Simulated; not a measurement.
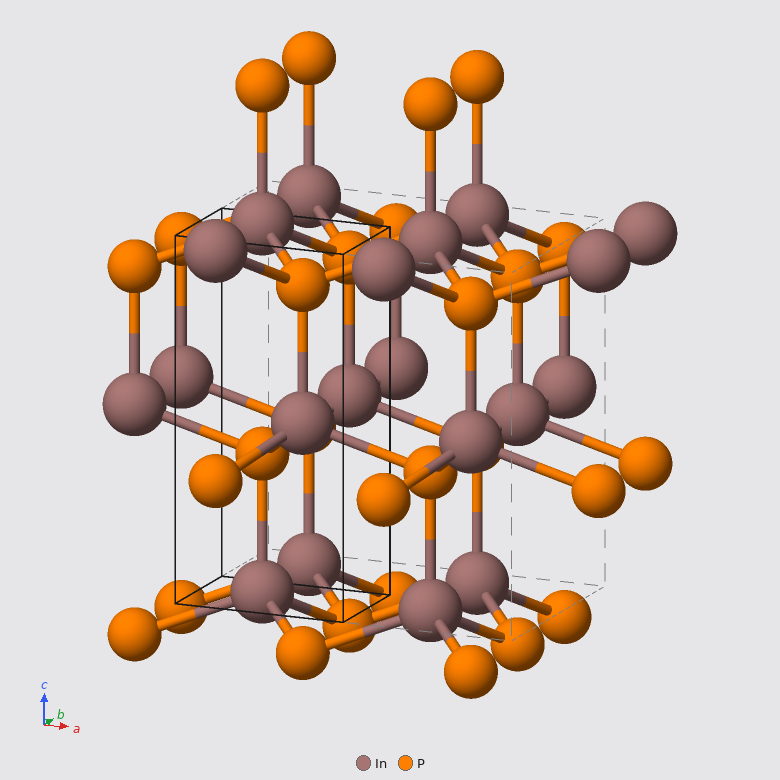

System InP (space group P6_3mc, No. 186); source of the atomic positions: the input geometry of an electronic-structure calculation (not necessarily at equilibrium).

Bonds are taken as In–P below 2.9 Å; no other contact counts. Simplification: prune 0- and 1-connected atoms, fold 2-connected ones into links.

> What kind of net remains, and which atoms are its nodes?

A uninodal 4-connected, three-periodic net: In and P are 4-connected nodes.

> Name the underlying net.

It is the lon net, known from lonsdaleite, wurtzite and tridymite.

> Is the net interpenetrated?

It is a single net, without interpenetration.

> Give the first five terms of the coordination sequence (nodes one, two, three … edges away).

In and P: 4, 12, 25, 44, 67.

The simplified net, drawn on the atoms' positions. Nodes are coloured by element. Edges to nodes outside the piece are drawn as stubs.

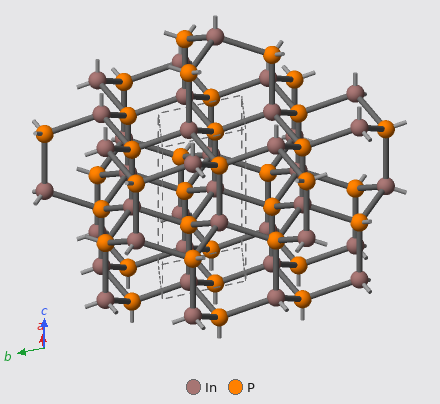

Time and hardware: a run of the PBE single point behind this (4 atoms in its input) took 1.7 s (wall time) on 2 threads of Intel Xeon Platinum 8488C (Sapphire Rapids), with a peak memory of 0.41 GiB. The host was shared, and the program was a development build.
